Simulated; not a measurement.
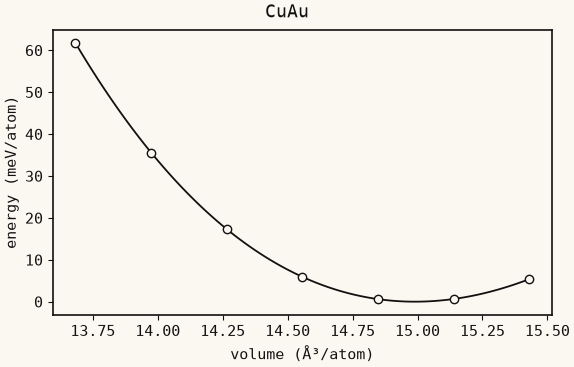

Plotted: energy against volume for CuAu, space group P4/mmm (No. 123).

Structure:
```cif
data_structure
_symmetry_space_group_name_H-M 'P 1'
_symmetry_Int_Tables_number 1
_cell_length_a 2.8107
_cell_length_b 2.8107
_cell_length_c 3.6850
_cell_angle_alpha 90.000
_cell_angle_beta 90.000
_cell_angle_gamma 90.000
_cell_volume 29.11
loop_
_atom_site_label
_atom_site_type_symbol
_atom_site_fract_x
_atom_site_fract_y
_atom_site_fract_z
_atom_site_occupancy
Au1 Au 0.00000 0.00000 0.00000 1
Cu1 Cu 0.50000 0.50000 0.50000 1
```

Computed with an electronic-structure code: plane-wave DFT, no spin polarisation; energies at scaled volumes of the given cell, shape and fractions fixed, counted from the fit's minimum, third-order Birch-Murnaghan fit. Level: PBE.

k mesh 9×9×7; occupations Fermi–Dirac; smearing width 0.05 eV; potentials built-in PAW; wave cutoff 420 eV; density cutoff 1680 eV.

This calculation gives: equilibrium volume 14.99 Å³/atom and bulk modulus 142 GPa.

Now the level changes from PBE to LDA. What happens?

The equilibrium volume falls from 14.99 to 13.78 Å³/atom (−8.1 %) and the bulk modulus rises from 142 to 194 GPa (+37 %). As usual, the local density approximation binds more tightly than this gradient-corrected functional.

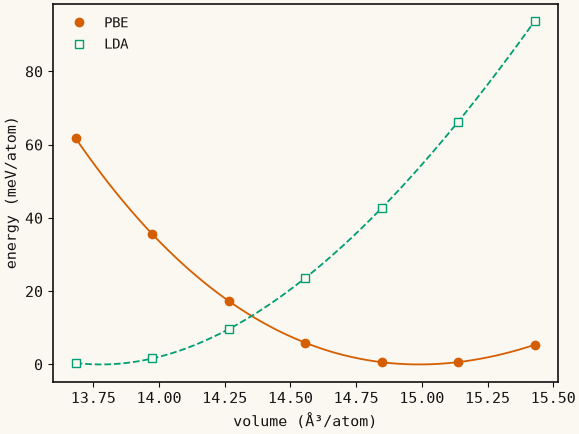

The two results together.

For both, limits of the calculation: spin-orbit coupling left out, heavy elements; the atomic fractions, and in a volume scan the shape, are frozen while scaling, which makes layered, chain and framework solids too stiff.

V0 and the bulk modulus come from third-order Birch–Murnaghan fits.

Wall-clock times with 2 atoms in the input: PBE single point (7 runs), 0.93 to 1.3 s each; LDA single point (7 runs), 1.8 to 2.5 s each; PBE equation of state, 7.1 s; LDA equation of state, 14 s. They ran on 2 threads of AMD EPYC (Zen 3) or Arm Neoverse V2. This isn't a like-for-like benchmark. The hosts were shared, and the program was a development build.
